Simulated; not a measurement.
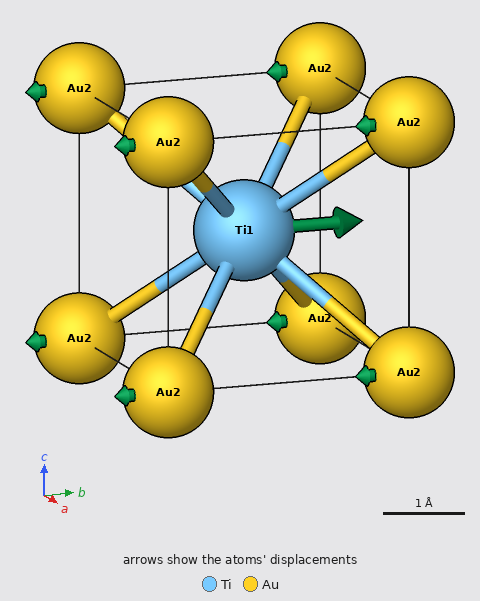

One vibrational mode of solid TiAu at the zone centre. The green arrows are the displacements of the atoms (eigenvector over the root of the mass), of arbitrary overall length and sign. A ball-and-stick model of the cell of the calculation, seen slightly off an axis.

These are results of DFT LDA, scalar-relativistic, plane waves, PAW, not measurements. Set-up: plane-wave cutoff 420 eV; k-point mesh 14 × 14 × 14; occupations fermi dirac; smearing width 0.15 eV; no spin polarisation.

The frequencies depend somewhat on the k-mesh and the smearing.

Q: Describe the mode and give its frequency.

A: This is the T₁u mode (triply degenerate; one member of the set is drawn) at 148 cm⁻¹, the only optical level, infrared-active by symmetry. The Ti sublattice moves against the Au sublattice, along b; the kinetic energy is shared as Ti 80 %, Au 20 %. In this calculation the crystal has no gap, so free carriers would screen its infrared response.

Time and hardware: a run of the LDA phonon calculation behind this took 33 s on one thread of Intel Xeon Platinum 8375C (Ice Lake), with a peak memory of 0.9 GiB. The host was shared, so the time is rough. The program was a development build.
